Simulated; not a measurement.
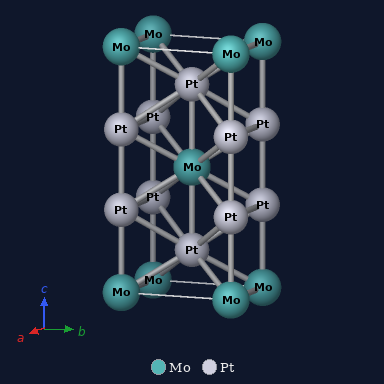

System: MoPt₂, space group Immm (No. 71). The picture shows the conventional cell.

Input of the run:
```
crystal:
  lattice:
    - [-1.373072609, 1.9656977059, 4.1307961459]
    - [1.373072609, -1.9656977059, 4.1307961459]
    - [1.373072609, 1.9656977059, -4.1307961459]
  atoms:
    - { symbol: Mo, position: [0.0, 0.0, 0.0] }
    - { symbol: Pt, position: [0.3365111597, 0.3365111597, 0.0] }
    - { symbol: Pt, position: [0.6634888403, 0.6634888403, 0.0] }
basis:
  ecutwfc: 420
  ecutrho_ratio: 4
kpoints:
  mp_grid: { grid: [14, 14, 14] }
hamiltonian:
  xc: pbesol
scf:
  occupations: { method: methfessel_paxton, width: 0.2 }
output: {}
phonons:
  supercell: [2, 2, 2]
  qpath:
    path:
      - [[0.0, 0.0, 0.0], [0.5, 0.5, -0.5], [0.27762228, 0.72237772, -0.27762228]]
      - [[-0.27762228, 0.27762228, 0.27762228], [0.0, 0.0, 0.0], [0.30661167, -0.30661167, 0.30661167]]
      - [[0.69338833, 0.30661167, -0.30661167], [0.5, 0.5, -0.5]]
      - [[0.0, 0.0, 0.0], [0.0, 0.5, 0.0], [0.25, 0.25, 0.25], [0.5, 0.0, 0.0], [0.0, 0.0, 0.0], [0.0, 0.0, 0.5], [0.25, 0.25, 0.25]]
    npoints: 6
  electrical_resistivity: { mesh: [28, 28, 28], temperatures: [50, 100, 200, 300, 500] }
  superconductivity: { mesh: [28, 28, 28], eliashberg_equations: false }
```

Command:
```bash
dft run input.yaml --threads 8 --pin off --max-ram 15360MiB --backend cpu --events-out ev --progress --plain --runs-dir out
```

How it was computed, with an electronic-structure code: plane-wave density functional theory, PAW datasets, Methfessel-Paxton smearing 0.2 eV: resistivity and Hall coefficient from the Boltzmann equation with scattering by harmonic phonons alone, displaced supercell. Level: PBEsol, no spin polarisation.

- PAW set: soft_2
- wave cutoff: 420 eV
- k mesh: 14×14×14
- supercell: (2, 2, 2)
- fine mesh: 28×28×28

Predict the resistivity xx against temperature. The temperature takes the values 50, 100, 200, 300, 500 K.

The resistivity xx rises from 0.6 μΩ·cm at temperature 50 K to 18.6 μΩ·cm at 500 K. The transport lambda xx is 0.932. The transport lambda zz is 0.545. The plasma energy xx is 8.08 eV. The plasma energy zz is 4.42 eV.

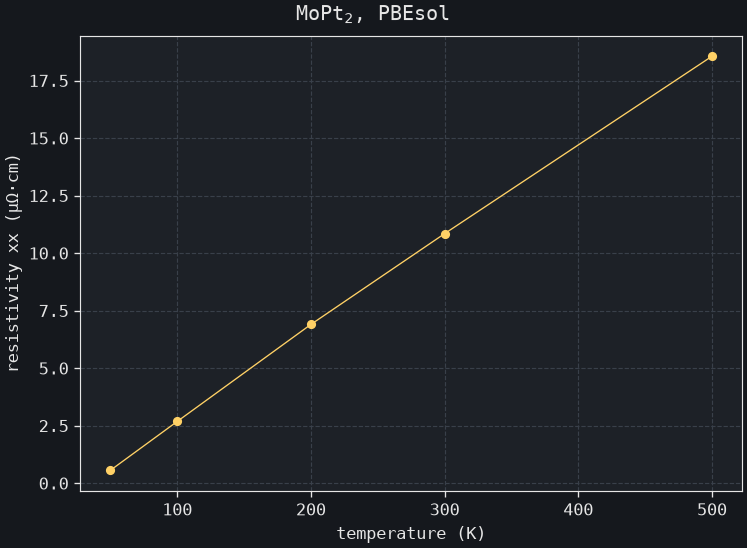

Caveats: no spin-orbit coupling, which matters for these elements; not converged in the fine mesh; small supercell, couplings not converged in it.

Cost: the PBEsol phonon run behind this took 55 min of wall time on 8 threads of Intel Xeon at 2.5 GHz (Skylake/Cascade Lake), with a peak memory of 10 GiB. The host was shared with other jobs. The program was a development build.
